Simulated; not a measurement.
W: several calculations on one system

### Relaxation

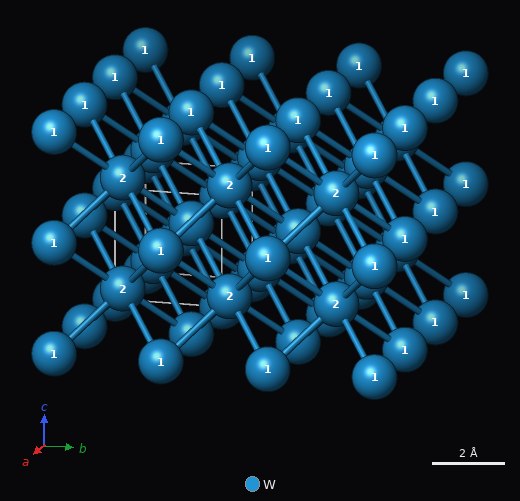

Solid W (set up in I4/mmm), before the relaxation. The picture is a ball-and-stick view of the cell of the calculation, repeated 3 × 3 × 2 with one cell outlined, seen slightly off an axis.

Case: biaxial strain in the a-b plane of -2.0 %; c and atoms relaxed.

All numbers below come from an electronic-structure code, DFT r2SCAN, scalar-relativistic, plane waves, PAW.

Input
```yaml
crystal:
  lattice:
    - [3.105033049, 0.0, 0.0]
    - [0.0, 3.105033049, 0.0]
    - [0.0, 0.0, 3.2064218833]
  atoms:
    - { symbol: W, position: [0.0, 0.0, 0.0] }
    - { symbol: W, position: [0.5, 0.5, 0.5] }
basis:
  ecutwfc: 500
kpoints:
  mp_grid: { grid: [16, 16, 16] }
hamiltonian:
  xc: r2scan
scf:
  occupations: { method: gaussian, width: 0.1 }
output:
  forces: true
  stress: true
  eigenvalues: true
relax:
  adjacent_minimum: "off"
  f_tol: 0.008
  max_steps: 40
  cell: { stress_tol: 0.015, fix: [a, b, gamma] }
```

Launched with:
```bash
dft run input.yaml --threads 1 --pin off --max-ram 2560MiB --backend cpu --events-out ev --progress --plain --runs-dir out
```

Question: What does the optimiser find from here?

Answer: No atom moves by more than 0.005 Å relative to the cell. The volume changes by +0.5 %, with a = b unchanged at 3.105 Å, c 3.206 → 3.222 Å (+0.5 %). Near-neighbour distances that change, for instance: W1–W1 3.206 → 3.222 Å, W1–W2 2.719 → 2.723 Å. The space group stays I4/mmm (No. 139). Over 2 accepted moves (4 points after the start) the energy falls by 0.6 meV per atom. All forces vanish by symmetry, so only the cell relaxes. Pressure: 9.96 GPa at the start and 8.32 GPa at the end. The line search rejected the trial step at point 1 of the run, counted from 0. At 1 point the geometry stayed and the basis and grid were re-selected for the new cell (energy shift of less than 0.05 meV per atom at most each time). Cost: 110 s on 1 thread of Arm Neoverse V2 (shared host), peak memory 0.56 GiB.

### Relaxation

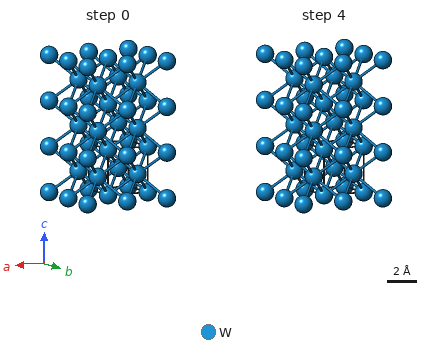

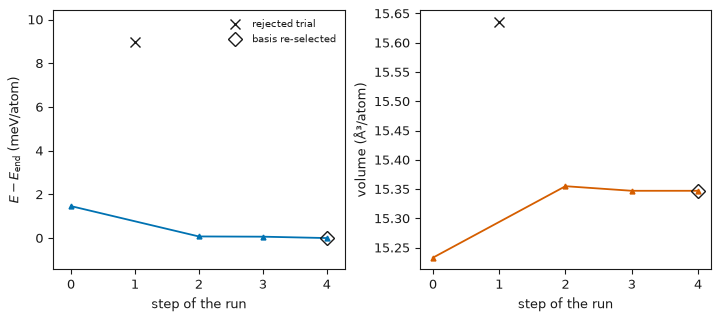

First and last geometry of a relaxation of solid W (set up in I4/mmm), with the history of the run. A ball-and-stick model of the cell of the calculation, repeated 2 × 2 × 3 with one cell outlined, seen from a free direction.

Case: biaxial strain in the a-b plane of -3.0 %; c and atoms relaxed.

Level of theory: DFT r2SCAN, scalar-relativistic, plane waves, PAW. (plane-wave cutoff 500 eV; k-point mesh 16 × 16 × 16; occupations gaussian; smearing width 0.1 eV; no spin polarisation; cell relaxed at fixed a, b, gamma; force threshold 0.008 eV/Å; at most 40 steps)

### What do the curves and the structures tell?

It converged. Over 2 accepted moves (4 points after the start) the energy falls by 1.5 meV per atom. All forces vanish by symmetry, so only the cell relaxes. Pressure: 15.55 GPa at the start and 12.88 GPa at the end. The line search rejected the trial step at point 1 of the run, counted from 0. At 1 point the geometry stayed and the basis and grid were re-selected for the new cell (energy shift of 0.1 meV per atom at most each time). The atoms keep their places relative to the cell (all moves are under 0.005 Å). The volume changes by +0.8 %, with a = b unchanged at 3.073 Å, c 3.225 → 3.250 Å (+0.8 %). Among the contacts that change: W–W 3.225 → 3.250 Å, W–W 2.706 → 2.713 Å. The space group stays I4/mmm (No. 139).

| step | E − E(0), meV/atom | pressure, GPa | volume, Å³/atom | note |
| --- | --- | --- | --- | --- |
| 0 | 0.00 | 15.55 | 15.233 |  |
| 1 | 7.52 | 6.63 | 15.635 | rejected |
| 2 | -1.39 | 12.70 | 15.355 |  |
| 3 | -1.40 | 12.88 | 15.347 |  |
| 4 | -1.46 | 12.88 | 15.347 | same geometry, new basis |

### A change

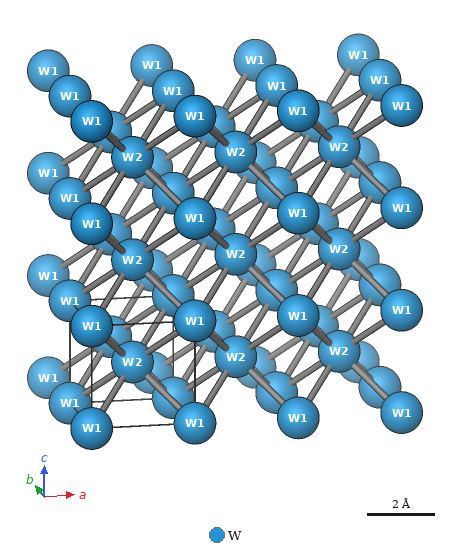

Reference structure: crystalline W (set up in Im-3m). A ball-and-stick model of the cell of the calculation, repeated 3 × 2 × 3 with one cell outlined, seen slightly off an axis.

Computed with DFT r2SCAN, scalar-relativistic, plane waves, PAW. Settings: plane-wave cutoff 500 eV; k-point mesh 16 × 16 × 16; occupations gaussian; smearing width 0.1 eV; no spin polarisation.

Change: Biaxial strain in the a–b plane, −3.0 %, is applied. The c axis and the atoms are relaxed.

Question: What does the calculation give for the changed structure?

Answer: It costs 54.8 meV per atom. Pressure: 0.2 GPa before, 12.9 GPa after. The principal stresses (compression positive) are 0.0 GPa along c and 19.3 GPa across it. Cell: a = b 3.168 → 3.073 Å (−3.0 %), c 3.168 → 3.250 Å (+2.6 %). Volume −3.5 %. The atoms keep their places relative to the cell (all moves are under 0.005 Å). Among the bonded contacts that change: W–W 2.744 → 2.713 Å. The space group (tolerance 0.01 Å) goes from Im-3m (No. 229) to I4/mmm (No. 139).

Drawn alike, the variant:

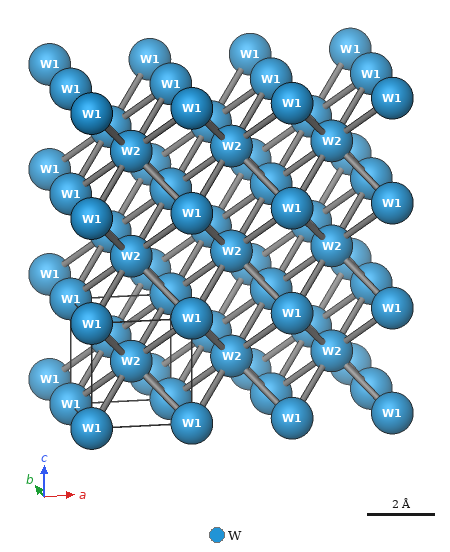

### Series

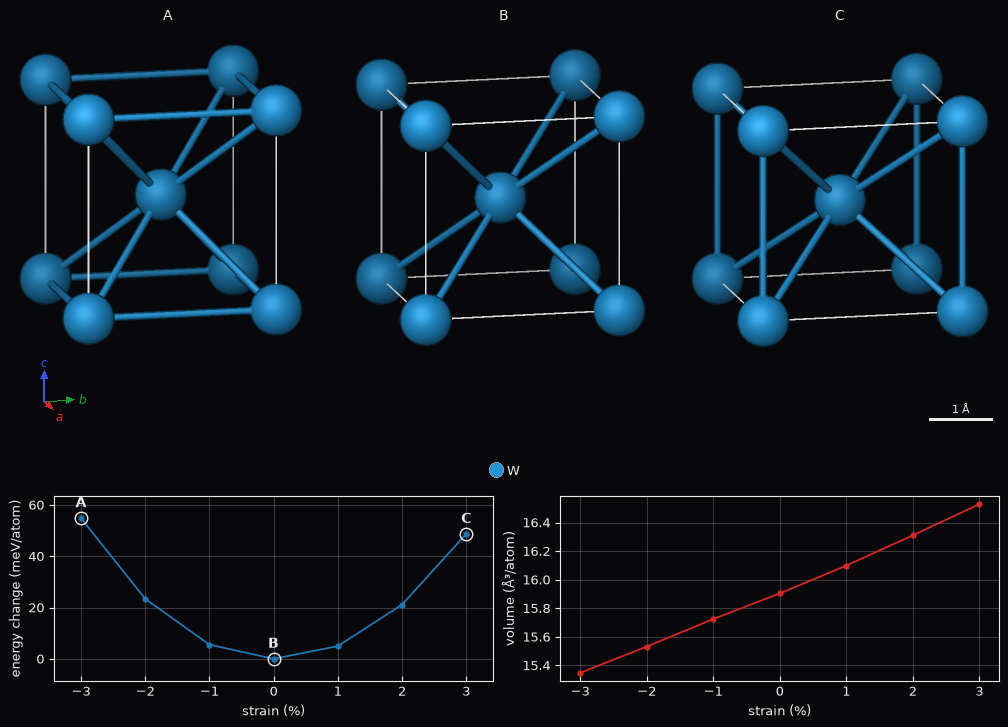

Members of a series of calculations on a crystal of W (set up in Im-3m), marked on the first curve. Style: ball-and-stick. Shown: the cell of the calculation, slightly off an axis.

These are results of DFT r2SCAN, scalar-relativistic, plane waves, PAW, not measurements. Set-up: plane-wave cutoff 500 eV; k-point mesh 16 × 16 × 16; occupations gaussian; smearing width 0.1 eV; no spin polarisation.

Which kind of strain is it, and how does the structure respond?

Answer. Biaxial strain in the a–b plane, c and atoms relaxed. A (strain −3.0 %): energy change 54.8 meV/atom, volume 15.35 Å³ per atom. B (strain 0.0 %): energy change 0.0 meV/atom, volume 15.90 Å³ per atom. C (strain 3.0 %): energy change 48.7 meV/atom, volume 16.53 Å³ per atom. The rest compares A with C. Cell: a = b 3.073 → 3.263 Å (+6.2 %), c 3.250 → 3.104 Å (−4.5 %). Volume +7.7 %. Among the bonded contacts that change: W–W 3.073 → 3.263 Å, W–W 3.250 → 3.104 Å, W–W 2.713 → 2.781 Å.
